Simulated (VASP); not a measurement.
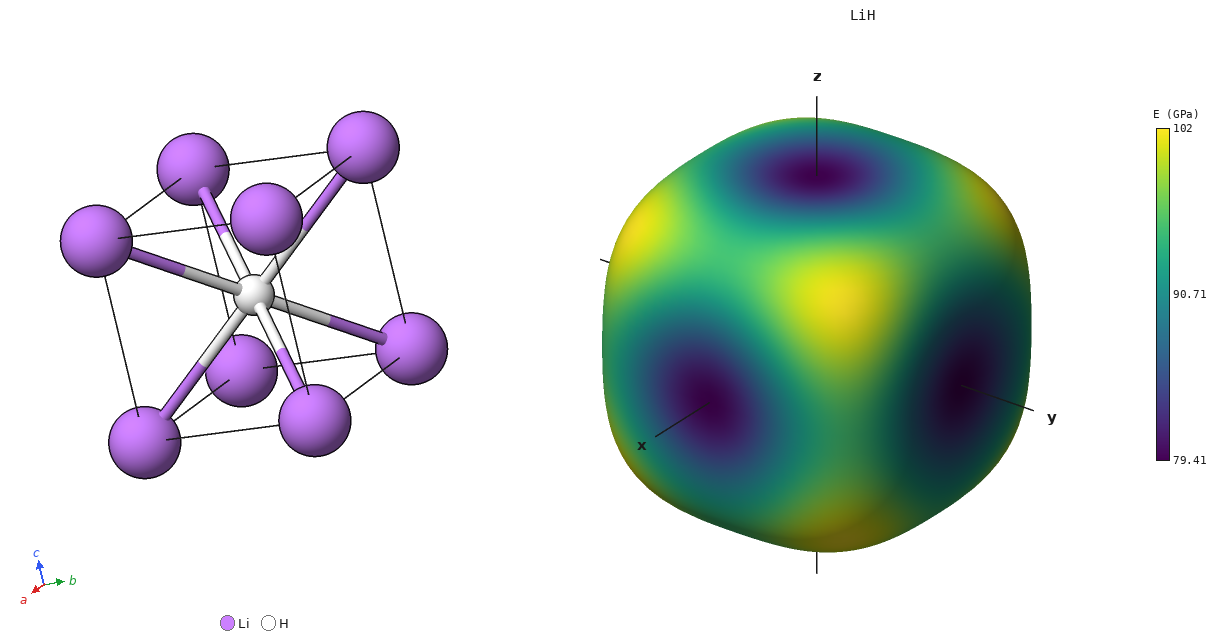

The plot gives the computed Young's modulus as a surface whose radius and colour give its value in each direction for LiH, space group Fm-3m (No. 225). The cell is drawn beside the plot.

Starting cell:
```
CELL_PARAMETERS angstrom
0.00000 2.00094 2.00094
2.00094 0.00000 2.00094
2.00094 2.00094 0.00000
ATOMIC_POSITIONS crystal
Li 0.00000 0.00000 0.00000
H 0.50000 0.50000 0.50000
```

Computed with VASP 6.6.1: plane-wave DFT, no spin polarisation; elastic constants in Voigt order on the axes of the given cell. Level: rev-vdW-DF2.

```tsv
setting	value
k mesh	8×8×8
occupations	Gaussian
smearing width	0.01 eV
potentials	VASP PAW PBE potentials, recommended
wave cutoff	600 eV
read at	relaxed cell
```

The cell shown is the relaxed one, at which the result was read.

Between which limits does E lie over all directions?

Answer. Over all directions E runs from 79 to 102 GPa, a ratio of 1.28.

What is E along the Cartesian axes and along their diagonal?

Answer. E is 79 GPa along x, y and z alike, and 102 GPa along the body diagonal x + y + z.

Time and hardware: the rev-vdW-DF2 elastic-constant run behind this (2 atoms in its input) took 7 min on one MPI rank of Intel Xeon Platinum 8375C (Ice Lake). Command: `mpirun -np 1 vasp_std > vasp.out`. The host was shared, so the time is rough.
